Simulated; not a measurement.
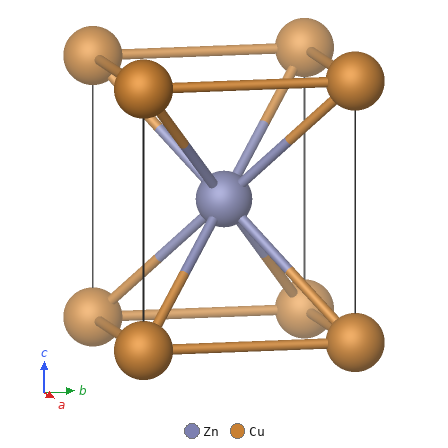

System: ZnCu, space group P4/mmm (No. 123). The picture shows the conventional cell.

The given structure:
```
Zn Cu
1.0
     1.93410   -1.93380    0.00000
     1.93410    1.93380    0.00000
     0.00000    0.00000    3.32790
Zn Cu
1 1
Direct
  0.50000 0.50000 0.50000
  0.00000 0.00000 0.00000
```

One of the inputs:
```
crystal:
  lattice:
    - [1.9158972567, -1.9156393793, 0.0]
    - [1.9158972567, 1.9156393793, 0.0]
    - [0.0, 0.0, 3.2966434691]
  atoms:
    - { symbol: Zn, position: [0.5, 0.5, 0.5] }
    - { symbol: Cu, position: [0.0, 0.0, 0.0] }
basis:
  ecutwfc: 500
kpoints:
  mp_grid: { grid: [18, 18, 10] }
hamiltonian:
  xc: r2scan
scf:
  occupations: { method: gaussian, width: 0.1 }
output:
  forces: true
  stress: true
  eigenvalues: true
relax:
  adjacent_minimum: "off"
  f_tol: 0.008
  max_steps: 50
  cell: { stress_tol: 0.08, p_target: 3.0 }
```

Calculation: volume, enthalpy and cell of a crystal along a series of hydrostatic pressures at zero temperature, keeping its symmetry; changes are against the given cell; the k mesh follows the cell and the gap; plane waves with PAW datasets, Γ-centred k mesh; energies extrapolated to zero smearing. Level: r2SCAN, no spin polarisation.

```tsv
setting	value
wave cutoff	500 eV
occupations	Gaussian
k mesh at zero pressure	18×18×10
smearing width at zero pressure	0.1 eV
```

The change of b equals the change of a.

What does the calculation give for the volume change, change of a, change of c and enthalpy change against applied pressure? The applied pressure takes the values −3, 0, 3, 8 GPa.

The volume change falls from 2.40 % at applied pressure −3 GPa to −5.11 % at 8 GPa. The change of a falls from 0.82 % at applied pressure −3 GPa to −1.73 % at 8 GPa. The change of c falls from 0.75 % at applied pressure −3 GPa to −1.75 % at 8 GPa. The enthalpy change rises from −0.2358 eV/atom at applied pressure −3 GPa to 0.6048 eV/atom at 8 GPa.

| applied pressure (GPa) | volume change (%) | change of a (%) | change of c (%) | enthalpy change (eV/atom) |
| --- | --- | --- | --- | --- |
| −3 | 2.40 | 0.82 | 0.75 | −0.2358 |
| 0 | 0.00 | 0.00 | 0.00 | 0.0000 |
| 3 | −2.11 | −0.69 | −0.75 | 0.2306 |
| 8 | −5.11 | −1.73 | −1.75 | 0.6048 |

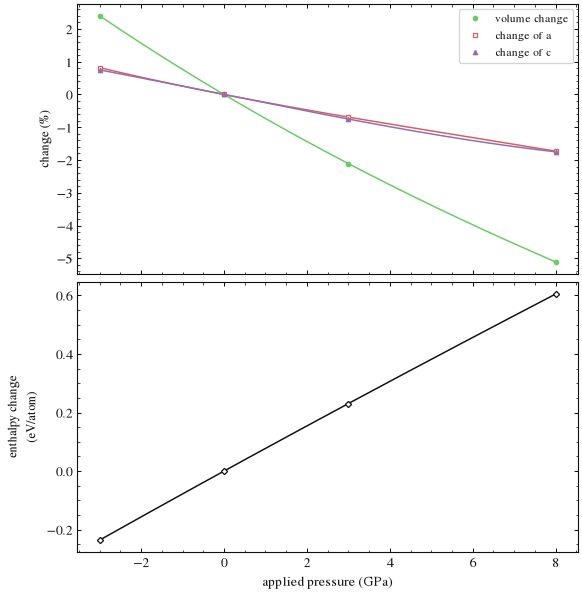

Cost: 4 timed runs behind this (inputs of 2 atoms) took 60 s to 7.7 min of wall time each, on one thread (processor not recorded). For example: r2SCAN cell relaxation, 7.7 min. The program was a development build.
